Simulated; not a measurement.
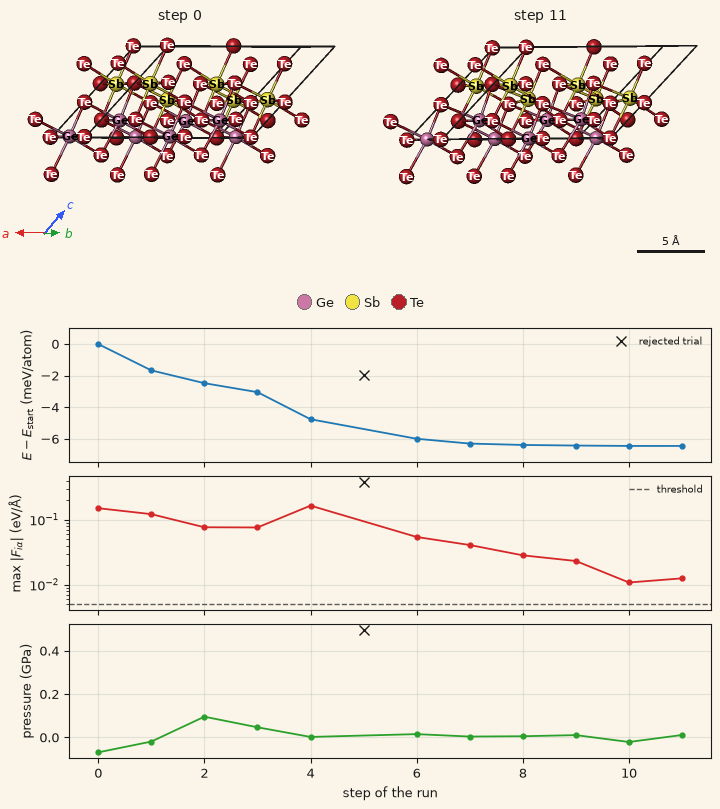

First and last geometry of a relaxation of crystalline Ge$_{2}$Sb$_{2}$Te$_{5}$ (set up in Cm), with the history of the run. A ball-and-stick model of the conventional cell (2 times the calculation's cell), seen from a free direction. Lengths and directions refer to the drawn axes.

These are results of DFT PBE, scalar-relativistic, plane waves, PAW, not measurements. Set-up: plane-wave cutoff 420 eV; k-point mesh 8 × 8 × 6; occupations gaussian; smearing width 0.01 eV; no spin polarisation; cell and atoms relaxed; force threshold 0.005 eV/Å; at most 80 steps.

Question: Read the history and describe the run.

Answer: The run was cut off at its time limit before the relaxation converged, so the last structure is only a point on the way. The energy falls by 6.4 meV per atom in 10 accepted moves (11 points after the start). Largest force component: 0.15 eV/Å at the start, 0.013 eV/Å at the end. The pressure goes from −0.07 to 0.01 GPa. The line search rejected the trial step at point 5 of the run, counted from 0. The largest move relative to the cell is that of a Ge atom, 0.19 Å roughly along +c. By element the largest moves are Ge 0.19 Å, Sb 0.17 Å, Te 0.11 Å. The volume changes by +1.2 %, with a 13.678 → 13.920 Å (+1.8 %), b 6.132 → 6.106 Å (−0.4 %), c 9.672 → 9.860 Å (+1.9 %), β 134.9° → 136.1°. Among the contacts that change: Ge–Te 3.001 → 3.274 Å, Sb–Te 3.139 → 3.401 Å, Sb–Te 3.058 → 3.269 Å, Sb–Te 2.979 → 3.179 Å. Among the angles between lasting bonds that change: Te–Ge–Te 175.9° → 166.9°, Ge–Te–Ge 175.9° → 166.9°, Te–Sb–Te 172.1° → 164.4°. The space group stays Cm (No. 8). Cost: 33 min on 2 threads of Intel(R) Xeon(R) Platinum 8488C (Sapphire Rapids) (shared host), peak memory 2.4 GiB.
